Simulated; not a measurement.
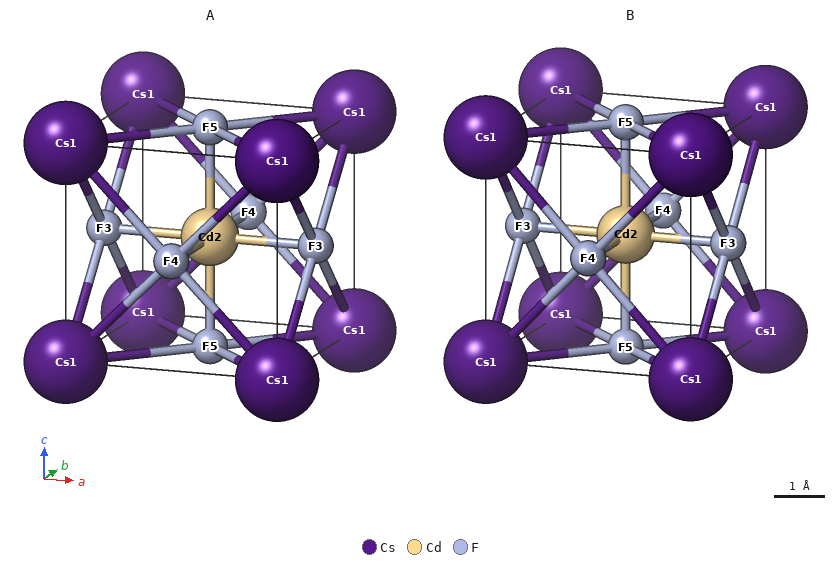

Two geometries of a crystal of CsCdF3 (set up in Pm-3m): one is the relaxed structure, the other was perturbed away from it. The picture is a ball-and-stick view of the cell of the calculation, seen slightly off an axis.

The calculation used DFT PBE, scalar-relativistic, plane waves, PAW. Set-up: plane-wave cutoff 420 eV; k-point mesh 6 × 6 × 6; occupations gaussian; smearing width 0.02 eV; no spin polarisation.

Q: Which one is perturbed?

A: Structure B is the perturbed one. Biaxial strain in the a–b plane, −3.0 %, is applied. The c axis and the atoms are relaxed. The energy rises by 12.0 meV per atom. The pressure goes from 0.0 to 2.4 GPa. The principal stresses (compression positive) are 0.0 GPa along c and 3.6 GPa across it. The drawn cell changes as follows: a = b 4.553 → 4.417 Å (−3.0 %), c 4.553 → 4.668 Å (+2.5 %); the volume changes by −3.5 %. No atom moves by more than 0.005 Å relative to the cell. Among the bonded contacts that change: Cs–F 3.220 → 3.123 to 3.213 Å, Cd–F 2.277 → 2.208 to 2.334 Å. The space group (tolerance 0.01 Å) goes from Pm-3m (No. 221) to P4/mmm (No. 123).

Wall times with 5 atoms in the input, where recorded: PBE single point, 1.5 s on one thread of Intel Xeon 6975P-C (Granite Rapids); PBE cell relaxation, 23 s on one thread of Intel Xeon Platinum 8488C (Sapphire Rapids). This isn't a like-for-like benchmark. The hosts were shared, and the program was a development build.
